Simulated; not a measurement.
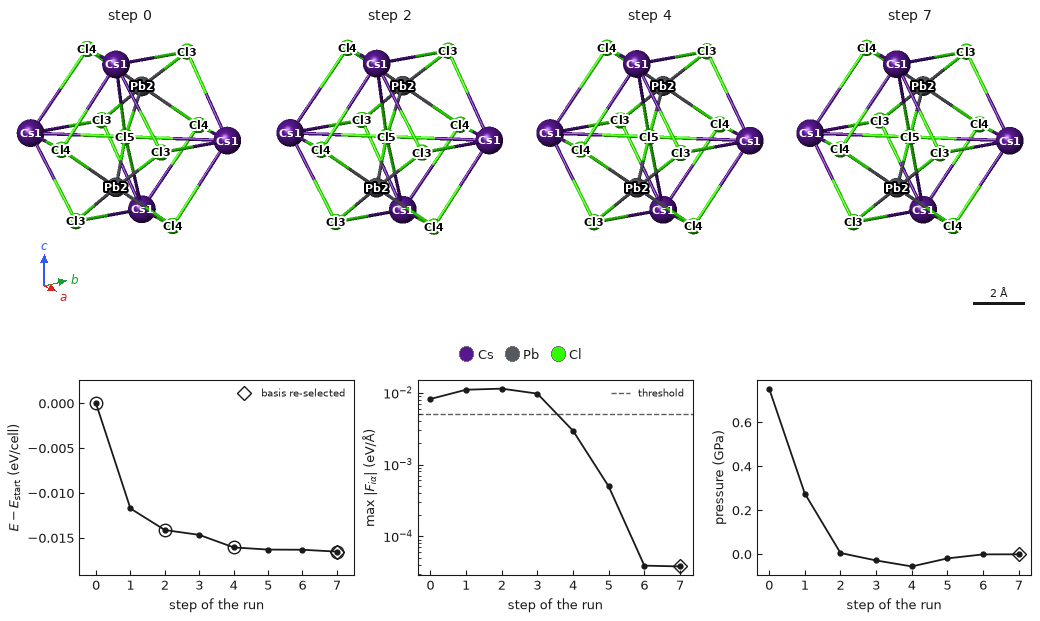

Frames of a relaxation of crystalline CsPbCl3 (built on the database structure type), marked on the history of the run. A ball-and-stick model of the atoms within 5.0 Å of the atom that moves most (axes of the conventional cell (3 times the calculation's cell)), seen slightly off an axis. Lengths and directions refer to the drawn axes.

Level of theory: DFT, PBE, plane waves, PAW. (plane-wave cutoff 420 eV; k-point mesh 4 × 4 × 4; occupations fermi dirac; smearing width 0.02 eV; no spin polarisation; cell and atoms relaxed; force threshold 0.005 eV/Å)

**What happens along the run?**

The largest moves relative to the cell, 0.15 Å, are those of Cl3, Cl4 and Cl5. Cl5 goes along [1 1 0]. Pb and Cs stay in place. The drawn cell changes as follows: a = b 8.006 → 8.119 Å (+1.4 %), c 9.887 → 9.942 Å (+0.6 %); the volume changes by +3.4 %. Among the contacts that change: Cs1–Cl3 3.854 → 4.059 Å, Cs1–Cl3 (another image) 4.152 → 4.060 Å, Cs1–Cl3 (another image) 4.028 → 4.059 Å, Pb2–Cl3 2.842 → 2.870 Å. Bond angles that change, for instance: Pb2–Cl4–Pb2 174.0° → 180.0°, Cs1–Cl4–Cs1 175.8° → 180.0°, Cs1–Cl4–Pb2 87.0° → 90.0°. The space group (tolerance 0.01 Å) goes from R32 (No. 155) to Pm-3m (No. 221). After 6 accepted moves (7 points after the start) the energy has fallen by 16.5 meV per cell of the calculation. Largest force component: 0.0082 eV/Å at the start, under 0.0001 eV/Å at the end. The pressure goes from 0.75 to 0.00 GPa. At 1 point the geometry stayed and the basis and grid were re-selected for the new cell (energy shift of 0.2 meV per cell of the calculation at most each time). Energy changes below include the shifts from bases selected anew. From step 0 to 2: Cl atoms move most (0.02 Å), volume +3.3 %, energy −14.1 meV per cell of the calculation. From step 2 to 4: Cl atoms move most (0.09 Å), volume +0.4 %, energy −1.9 meV per cell of the calculation. From step 4 to 7: Cl atoms move most (0.04 Å), volume −0.2 %, energy −0.5 meV per cell of the calculation.

| step | E − E(0), meV/atom | largest force component, eV/Å | pressure, GPa | volume, Å³/atom | note |
| --- | --- | --- | --- | --- | --- |
| 0 | 0.00 | 0.0082 | 0.75 | 36.589 |  |
| 1 | -2.34 | 0.0110 | 0.28 | 37.319 |  |
| 2 | -2.82 | 0.0114 | 0.01 | 37.779 |  |
| 3 | -2.93 | 0.0097 | -0.03 | 37.849 |  |
| 4 | -3.21 | 0.0030 | -0.06 | 37.928 |  |
| 5 | -3.26 | 0.0005 | -0.02 | 37.867 |  |
| 6 | -3.26 | 0.0000 | 0.00 | 37.836 |  |
| 7 | -3.30 | 0.0000 | 0.00 | 37.836 | same geometry, new basis |

The PBE relaxation behind this (5 atoms in its input) needed 14 s (wall time) on 4 threads of Arm Neoverse V2, with a peak memory of 0.47 GiB. Launch command: `dft run input.yaml --threads 4 --pin off --max-ram 5529MiB --backend cpu --events-out ev --progress --plain --runs-dir out`. The host was shared, and the program was a development build.
